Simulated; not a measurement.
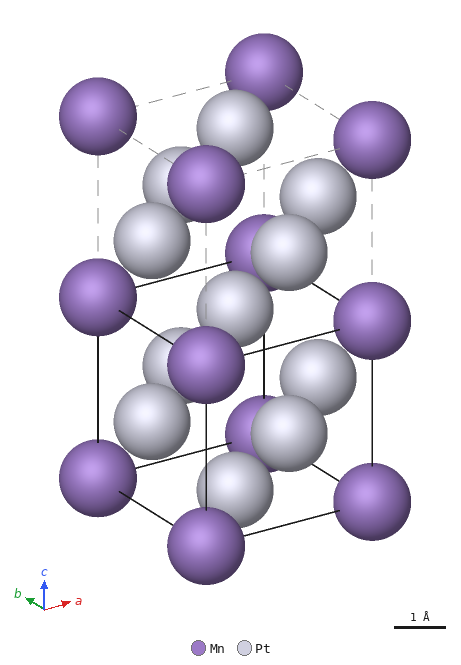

This spheres-only model is shown from a general direction. The solid frame is a single conventional unit cell within a 1×1×2 block.

Describe the crystal.

- It has the composition MnPt$_{3}$.
- The lattice is primitive cubic and the space group Pm-3m (No. 221).
- Its structure type: Cu₃Au (L1₂) type.
- The cell comprises 1 formula unit: 1 Mn, 3 Pt.
- Each Mn atom is coordinated by twelve Pt in a cuboctahedral arrangement at about 2.8 Å. Each Pt atom is coordinated by eight Pt and four Mn in a cuboctahedral arrangement (about 2.8 Å to Pt, 2.8 Å to Mn).

The model was built from a structure as deposited in the Crystallography Open Database. Earlier steps of the study may have refined or changed the cell and positions. A calculation with the program used it as input.

At this level of theory the cell isn't at rest (stretched, at -5 GPa), so its distances can differ from those at equilibrium, the more so the softer the solid.

Timing: a run of the PBEsol single point behind this (4 atoms in its input) took 2.7 s (wall time) on 4 threads of Arm Neoverse V2, with a peak memory of 0.4 GiB. The host was shared, and the program was a development build.
